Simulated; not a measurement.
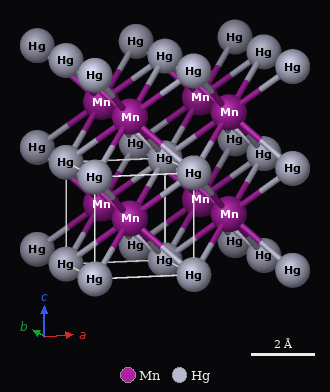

This is the input geometry for a relaxation of crystalline MnHg (set up in Pm-3m). Style: ball-and-stick. Shown: the cell of the calculation, repeated 2 × 2 × 2 with one cell outlined, slightly off an axis.

Computed with DFT PBEsol, scalar-relativistic, plane waves, PAW.

The input:
```yaml
crystal:
  lattice:
    - [3.315, 0.0, 0.0]
    - [0.0, 3.315, 0.0]
    - [0.0, 0.0, 3.315]
  atoms:
    - { symbol: Mn, position: [0.5, 0.5, 0.5], spin: 4.23 }
    - { symbol: Hg, position: [0.0, 0.0, 0.0] }
basis:
  ecutwfc: 420
kpoints:
  mp_grid: { grid: [12, 12, 12] }
hamiltonian:
  xc: pbesol
scf:
  occupations: { method: gaussian, width: 0.1 }
output:
  forces: true
  stress: true
  eigenvalues: true
  populations: true
magnetization:
  spin_polarized: true
relax:
  adjacent_minimum: "off"
  f_tol: 0.005
  max_steps: 80
  cell: { stress_tol: 0.05 }
```

> What does the optimiser find from here?

No atom moves by more than 0.005 Å relative to the cell. The volume changes by −6.7 %, with a = b = c 3.315 → 3.239 Å (−2.3 %). Among the contacts that change: Mn1–Hg2 2.871 → 2.805 Å. The space group stays Pm-3m (No. 221). Over 3 accepted moves (4 points after the start) the energy falls by 39.7 meV per cell of the calculation. All forces vanish by symmetry, so only the cell relaxes. Pressure: −4.84 GPa at the start and 0.03 GPa at the end. At 1 point the geometry stayed and the basis and grid were re-selected for the new cell (energy shift of 0.8 meV per cell of the calculation at most each time).

After the run, drawn alike:

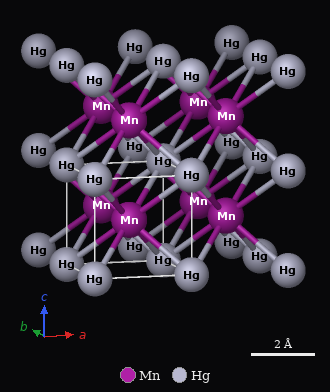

A run of the PBEsol cell relaxation behind this (2 atoms in its input) took 51 s (wall time) on one thread of Arm Neoverse V1, with a peak memory of 0.45 GiB. Launch command: `dft run input.yaml --threads 1 --pin off --max-ram 2560MiB --backend cpu --events-out ev --progress --plain --runs-dir out`. The host was shared, so the time is rough. The program was a development build.
